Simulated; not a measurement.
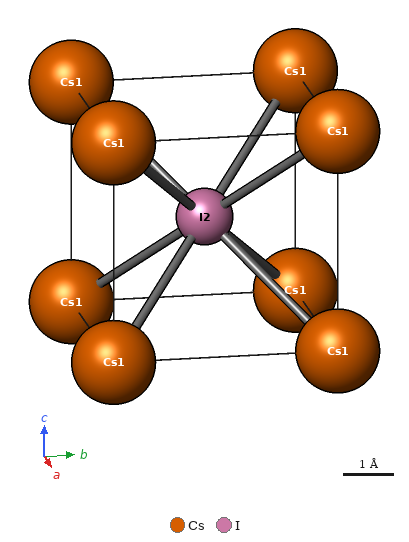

**Figure 1.** The input geometry of the first run (ball-and-stick view of the cell of the calculation, seen slightly off an axis; atoms are numbered from 1 in the order of the input). Near neighbours in the crystal (not all of them lie inside the picture): Cs has 8 I at 3.95 Å; I has 8 Cs at 3.95 Å.

**Two runs on CsI**

System: CsI (Pm-3m, 2 atoms in the cell).
Method of the first run: DFT, PBEsol, PAW with the program's default frozen-core files, scalar-relativistic; relaxation of cell and atoms, no spin polarisation.

The structure derives from an entry of the Crystallography Open Database. Text and figures count atoms from 1; the logs count them from 0 in places.

**Input file, the first run**
```yaml
crystal:
  lattice:
    - [4.5667, 0.0, 0.0]
    - [0.0, 4.5667, 0.0]
    - [0.0, 0.0, 4.5667]
  atoms:
    - { symbol: Cs, position: [0.0, 0.0, 0.0] }
    - { symbol: I, position: [0.5, 0.5, 0.5] }
kpoints:
  mp_grid: { grid: [8, 8, 8] }
scf:
  occupations: { method: fermi_dirac, width: 0.05 }
hamiltonian:
  xc: pbesol
  pseudopotentials: { kind: paw }
relax:
  f_tol: 0.002
  max_steps: 80
  cell: {}
output:
  forces: true
  stress: true
```

Launched with:
```bash
dft run input.yaml --threads 1 --pin off --max-ram 3072MiB --backend cpu --events-out ev --progress --plain --runs-dir out
```

Hardware: 1 thread of Intel Xeon (Sapphire Rapids), 64 GiB of memory available, shared host.

**Output, shortened to warnings, some set-up lines, iterations and results (the first run)**
```
Basis set: ecut = 420 eV, 1863 PW (Γ), exchange–correlation on 64×64×64 points (8 copies of the dense FFT grid, shifted against one another)
Symmetry: 48 space group operations
k-points: 35 of 512
Initial density: superposition of atomic densities (neutral atoms: chi_scale 0, normalization atom), corrected by the library's trained network
[...]
SCF iter   1: F=—  HF=-13021.166715 eV  |F-HF|=—  |Δ(HF+E_count)|=         —  Δρ=1.58e-3  dr2=2.96e-3  ethr=1.77e-3  ⟨swp⟩=8.4  Hψ=3503  notcnv=0
SCF iter   2: F=—  HF=-13021.166996 eV  |F-HF|=—  |Δ(HF+E_count)|=   2.81e-4  Δρ=8.70e-4  dr2=8.10e-4  ethr=1.14e-5  ⟨swp⟩=2.4  Hψ=1305  notcnv=0
SCF iter   3: F=—  HF=-13021.167446 eV  |F-HF|=—  |Δ(HF+E_count)|=   4.50e-4  Δρ=1.81e-4  dr2=3.41e-5  ethr=3.11e-6  ⟨swp⟩=2.0  Hψ=840  notcnv=0
SCF iter   4: F=—  HF=-13021.167496 eV  |F-HF|=—  |Δ(HF+E_count)|=   4.93e-5  Δρ=2.36e-5  dr2=6.05e-7  ethr=1.31e-7  ⟨swp⟩=2.0  Hψ=844  notcnv=0
SCF iter   5: F=-13021.167497 eV  HF=-13021.167497 eV  |F-HF|=2.02e-8  |Δ(HF+E_count)|=   1.41e-6  Δρ=7.09e-6  dr2=5.34e-8  ethr=2.33e-9  ⟨swp⟩=2.0  Hψ=1050  notcnv=0
[... 19 lines ...]
SCF iter   3: F=—  HF=-13021.172926 eV  |F-HF|=—  |Δ(HF+E_count)|=   2.80e-8  Δρ=1.85e-6  dr2=1.48e-9  ethr=9.26e-11  ⟨swp⟩=2.2  Hψ=880  notcnv=0
SCF iter   4: F=—  HF=-13021.172926 eV  |F-HF|=—  |Δ(HF+E_count)|=   1.66e-9  Δρ=3.79e-7  dr2=1.66e-10  ethr=5.71e-12  ⟨swp⟩=2.1  Hψ=710  notcnv=0
SCF iter   5: F=-13021.172926 eV  HF=-13021.172926 eV  |F-HF|=1.09e-11  |Δ(HF+E_count)|=  1.69e-10  Δρ=6.11e-8  dr2=4.14e-12  ethr=1.00e-12  ⟨swp⟩=5.0  Hψ=2915  notcnv=0
SCF 4 converged in 5 iterations: F = -13021.172926 eV  dr2 = 4.14e-12
relax step   4: F+E_penalty+E_count = -13021.17292589 eV  Δ(F+E_penalty+E_count) = +2.380e-4 eV  max|allowed force component| = 5.029e-30 eV/Å  Δτ_max = 0.0000 Å  P = +0.033 …
basis re-selected at this cell: Δ(F+E_penalty+E_count) = +2.380e-4 eV, ΔP = +0.001 GPa vs the last step (what re-selecting the basis moved, of the pressure what is left beyond the Pulay correction that the steps carried, after the strain that the cell walked since its last selection, with what the …
SCF converged after 5 iterations
Free energy (F): -13021.172926 eV
Harris-Foulkes:  -13021.172926 eV  (|F-HF|=1.09e-11)
Internal energy: -13021.172926 eV  (E = F + TS)
E sigma→0 (E₀):  -13021.172926 eV
Fermi energy:    6.251931 eV
--- Per-component energies (eV) ---
  E_band       = -427.226646
  E_kinetic    = 332.301870
  E_local      = -2402.761009  (includes V_loc(G=0)·N_el)
  E_nonlocal   = -57.070752
  E_hartree    = 1197.912210
  E_xc         = -300.509835
  E_vxc        = -255.465562  (∫ρ·V_xc dr)
  E_paw        = -9720.813550  (= ΣΔE_a)
  E_vpaw       = -440.055637  (= ΣTr[D̂ρ^β])
  E_aug_tail   = 0.000010  (compensation charges beyond the density's cutoff)
  E_ewald      = -2070.788172
  E_core_change = 0.556302  (= ΣΔE_core)
  E_smearing   = -0.000000  (= −TS)
  E_closure    = 0.000000  (closes the sum)
  Σ components = -13021.172926   (vs F -13021.172926, Δ=0.00e0)
--- Forces (eV/Å), atoms counted from 1 ---
  atom   1  Cs     0.00000000     0.00000000     0.00000000
  atom   2  I      0.00000000    -0.00000000    -0.00000000
  max |Σ_I F_I| component: 1.10e-29 eV/Å
--- Stress (GPa, compression-positive) ---
        0.032711       0.000000       0.000000
        0.000000       0.032711      -0.000000
        0.000000      -0.000000       0.032711
  P = ⅓ Tr σ = 0.0327 GPa (0.327 kbar)
--- Relaxed structure (3 steps of the walk, 3 accepted, 1 SCFs on fresh bases) ---
  F+E_penalty+E_count = -13021.17292589 eV   max|allowed force component| = 5.029e-30 eV/Å   (the final SCF, on the basis selected at the relaxed cell)
  cell:  # Å, volume = 91.3190 Å³
    - [4.503191757167962, -9.469155559903908e-34, 1.5086451231033347e-33]
    - [-9.469155559903908e-34, 4.503191757167962, 6.419766481290786e-35]
    - [-3.209883240645393e-35, 6.419766481290786e-35, 4.503191757167962]
  atoms:
    - { symbol: Cs, position: [-1.4497085825485674e-35, 8.786112622405327e-37, -4.393056309668407e-37] }
    - { symbol: I, position: [0.5, 0.5, 0.5] }
```

For the second run the input was changed thus:
```diff
-  mp_grid: { grid: [8, 8, 8] }
+  mp_grid: { grid: [6, 6, 6] }
-  occupations: { method: fermi_dirac, width: 0.05 }
+  occupations: { method: fixed }
+  eigensolver: { kind: davidson }
```

Predict how the results change.

The free energy of the second run is 0.05 meV per atom higher, the joint effect of these numerical settings. The number of SCF iterations is the same. The irreducible k-points go from 35 to 20.

**Output, shortened to warnings, some set-up lines, iterations and results (the second run)**
```
Basis set: ecut = 420 eV, 1863 PW (Γ), exchange–correlation on 64×64×64 points (8 copies of the dense FFT grid, shifted against one another)
Symmetry: 48 space group operations
k-points: 20 of 216
Initial density: superposition of atomic densities (neutral atoms: chi_scale 0, normalization atom), corrected by the library's trained network
[...]
SCF iter   1: F=—  HF=-13021.165700 eV  |F-HF|=—  |Δ(HF+E_count)|=         —  Δρ=1.64e-3  dr2=3.41e-3  ethr=1.77e-3  ⟨swp⟩=12.5  Hψ=1818  notcnv=0
SCF iter   2: F=—  HF=-13021.166864 eV  |F-HF|=—  |Δ(HF+E_count)|=   1.16e-3  Δρ=8.52e-4  dr2=6.87e-4  ethr=1.31e-5  ⟨swp⟩=5.5  Hψ=1237  notcnv=0  defer=2
SCF iter   3: F=—  HF=-13021.167326 eV  |F-HF|=—  |Δ(HF+E_count)|=   4.62e-4  Δρ=2.55e-4  dr2=8.15e-5  ethr=2.64e-6  ⟨swp⟩=3.6  Hψ=862  notcnv=0
SCF iter   4: F=—  HF=-13021.167410 eV  |F-HF|=—  |Δ(HF+E_count)|=   8.41e-5  Δρ=3.60e-5  dr2=9.33e-7  ethr=3.49e-9  ⟨swp⟩=5.2  Hψ=2284  notcnv=0
SCF iter   5: F=-13021.167412 eV  HF=-13021.167412 eV  |F-HF|=1.73e-7  |Δ(HF+E_count)|=   1.40e-6  Δρ=9.07e-6  dr2=7.66e-8  ethr=3.49e-9  ⟨swp⟩=4.0  Hψ=937  notcnv=0
[... 19 lines ...]
SCF iter   3: F=—  HF=-13021.172829 eV  |F-HF|=—  |Δ(HF+E_count)|=   2.94e-8  Δρ=1.48e-6  dr2=1.46e-9  ethr=5.53e-12  ⟨swp⟩=3.6  Hψ=1796  notcnv=0  defer=1
SCF iter   4: F=—  HF=-13021.172829 eV  |F-HF|=—  |Δ(HF+E_count)|=   1.04e-9  Δρ=4.47e-7  dr2=2.05e-10  ethr=5.53e-12  ⟨swp⟩=3.8  Hψ=903  notcnv=0
SCF iter   5: F=-13021.172829 eV  HF=-13021.172829 eV  |F-HF|=5.46e-12  |Δ(HF+E_count)|=  2.06e-10  Δρ=8.90e-8  dr2=6.29e-12  ethr=1.00e-12  ⟨swp⟩=4.8  Hψ=1030  notcnv=0
SCF 4 converged in 5 iterations: F = -13021.172829 eV  dr2 = 6.29e-12
relax step   4: F+E_penalty+E_count = -13021.17282886 eV  Δ(F+E_penalty+E_count) = +2.316e-4 eV  max|allowed force component| = 4.339e-29 eV/Å  Δτ_max = 0.0000 Å  P = +0.032 …
basis re-selected at this cell: Δ(F+E_penalty+E_count) = +2.316e-4 eV, ΔP = +0.001 GPa vs the last step (what re-selecting the basis moved, of the pressure what is left beyond the Pulay correction that the steps carried, after the strain that the cell walked since its last selection, with what the …
SCF converged after 5 iterations
Free energy (F): -13021.172829 eV
Harris-Foulkes:  -13021.172829 eV  (|F-HF|=5.46e-12)
Internal energy: -13021.172829 eV  (E = F + TS)
E sigma→0 (E₀):  -13021.172829 eV
Fermi energy:    4.252108 eV
--- Per-component energies (eV) ---
  E_band       = -427.245763
  E_kinetic    = 332.301689
  E_local      = -2402.873736  (includes V_loc(G=0)·N_el)
  E_nonlocal   = -57.070405
  E_hartree    = 1197.959209
  E_xc         = -300.509417
  E_vxc        = -255.464991  (∫ρ·V_xc dr)
  E_paw        = -9720.814147  (= ΣΔE_a)
  E_vpaw       = -440.056748  (= ΣTr[D̂ρ^β])
  E_aug_tail   = 0.000011  (compensation charges beyond the density's cutoff)
  E_ewald      = -2070.722334
  E_core_change = 0.556302  (= ΣΔE_core)
  E_smearing   = -0.000000  (= −TS)
  E_closure    = 0.000000  (closes the sum)
  Σ components = -13021.172829   (vs F -13021.172829, Δ=0.00e0)
--- Forces (eV/Å), atoms counted from 1 ---
  atom   1  Cs     0.00000000    -0.00000000     0.00000000
  atom   2  I      0.00000000     0.00000000     0.00000000
  max |Σ_I F_I| component: 8.15e-29 eV/Å
--- Stress (GPa, compression-positive) ---
        0.032344       0.000000      -0.000000
        0.000000       0.032344      -0.000000
       -0.000000       0.000000       0.032344
  P = ⅓ Tr σ = 0.0323 GPa (0.323 kbar)
--- Relaxed structure (3 steps of the walk, 3 accepted, 1 SCFs on fresh bases) ---
  F+E_penalty+E_count = -13021.17282886 eV   max|allowed force component| = 4.339e-29 eV/Å   (the final SCF, on the basis selected at the relaxed cell)
  cell:  # Å, volume = 91.3277 Å³
    - [4.503334934308205, -8.305572885169953e-34, 6.419766481290786e-34]
    - [-3.169759700137326e-34, 4.503334934308205, 0.0]
    - [4.49383653690355e-34, 0.0, 4.503334934308205]
  atoms:
    - { symbol: Cs, position: [-1.8450836494674847e-35, -8.786112613199786e-37, 4.091352513703745e-46] }
    - { symbol: I, position: [0.5000000000000001, 0.5000000000000001, 0.5000000000000001] }
```

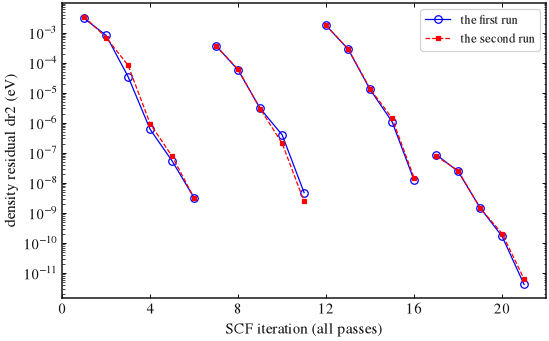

**Figure 2.** Convergence of the two runs: density residual dr2 against the SCF iteration. A break in a curve parts two SCF passes. The first run takes 21 iterations in all, and the second run takes 21.

**The two runs side by side**

| quantity | the first run | the second run |
| --- | --- | --- |
| outcome | converged | converged |
| free energy per atom (eV) | −6510.5865 | −6510.5864 |
| pressure (GPa) | 0.03 | 0.03 |
| largest force (eV/Å) | 0.000 | 0.000 |
| SCF iterations | 21 | 21 |
| irreducible k-points | 35 | 20 |
| wall time (shared host) | 8 s | 6 s |
